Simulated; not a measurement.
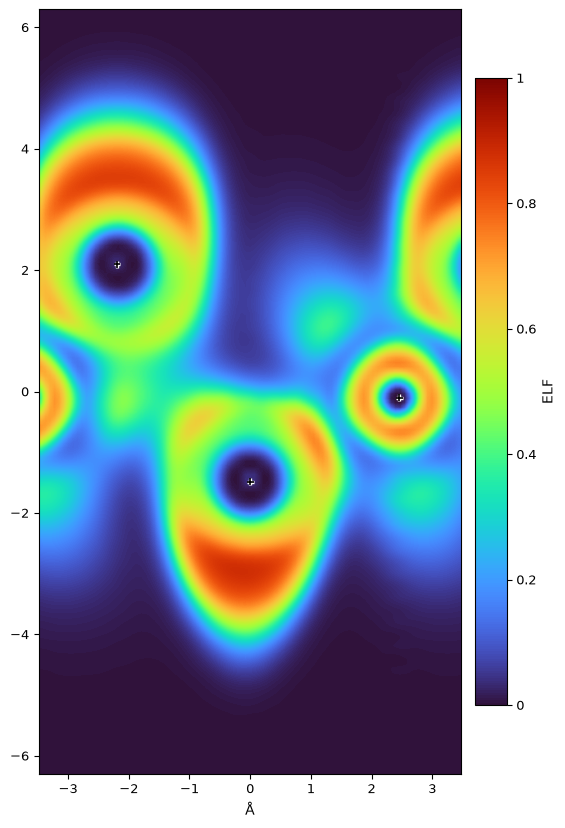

The electron localisation function on a plane through atoms (crosses mark nuclei in the plane).

Theory: DFT PBE+D3(BJ), scalar-relativistic, plane waves, PAW.

Candidates:
A. Te2Mo, a = 3.50 Å, b = 3.50 Å, c = 13.70 Å, α = 90.00°, β = 90.00°, γ = 120.00°. Space group P6₃/mmc; computed without spin polarisation.
B. Sr3V2O8, a = 5.62 Å, b = 5.62 Å, c = 20.11 Å, α = 90.00°, β = 90.00°, γ = 120.00°. Space group R-3m; computed without spin polarisation.
C. Te2W (slab), a = 3.45 Å, b = 6.26 Å, c = 34.39 Å, α = 90.00°, β = 90.00°, γ = 90.00°. 

Which candidate gave the map?

Candidate C: Te2W on the (100) plane of the calculation cell, a cut from vacuum to vacuum, which holds Te and W. Te–W (2.82 Å): the ELF peaks at about 0.75 between the atoms.

Cost: 3 timed runs behind this (inputs of 6 to 13 atoms) needed 6.8 to 42 s of wall time each, on 2 to 4 threads of AMD EPYC 7R13 (Zen 3) or Intel Xeon 6975P-C (Granite Rapids). The hosts were shared, and the program was a development build.
